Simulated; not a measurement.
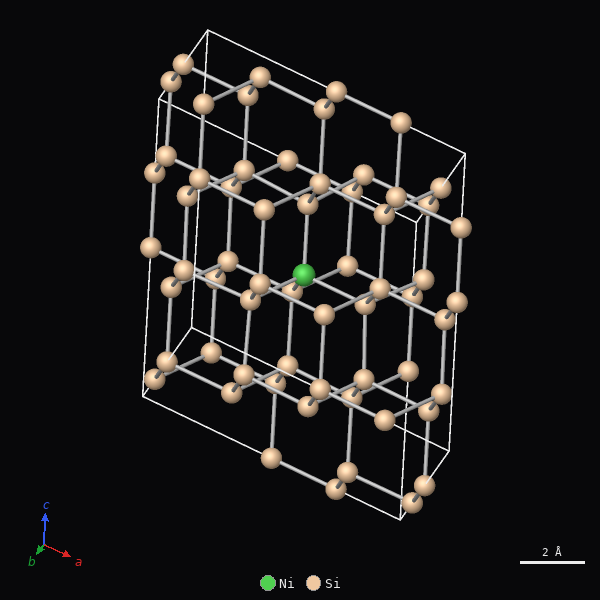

View from a general direction, drawn as a ball-and-stick model. Atoms at the boundary of the supercell (the box) are drawn once for each face, edge or corner they touch. The host is Si, in a cell of 32 sites, and the cell is neutral.

What defect is present?

Nickel on a silicon site (a substitutional impurity). It is bonded to four Si in a tetrahedral arrangement at about 2.2 Å.

The numbers come from DFT PBEsol, scalar-relativistic, plane waves, PAW, using an energy cutoff of 420 eV, a 3×3×3 grid in reciprocal space, Gaussian smearing of 0.02 eV, collinear spins.

Does the defective cell carry a moment?

Yes, a net moment of 0.7 μB per cell in this solution, though bands are partly filled on the k-mesh, so it needn't be a moment of the defect.

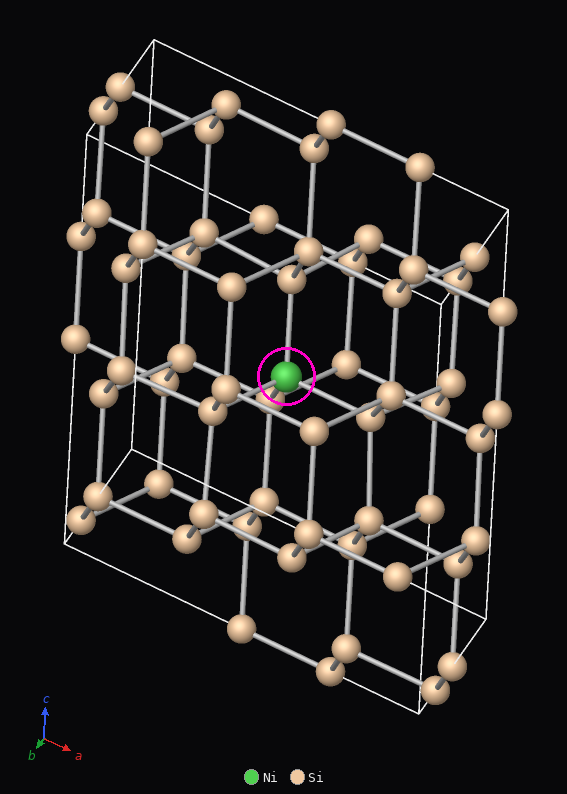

The same cell with a ring at the defect's site.

The atoms were relaxed in the host's cell with DFT PBEsol, scalar-relativistic, plane waves, PAW.

Time and hardware: the PBEsol relaxation behind this (32 atoms in its input) took 80 s on 4 threads of Arm Neoverse V2, with a peak memory of 1.7 GiB. Launch command: `dft run input.yaml --threads 4 --pin off --max-ram 6144MiB --backend cpu --events-out ev --progress --plain --runs-dir out`. The machine was shared, and the program was a development build.
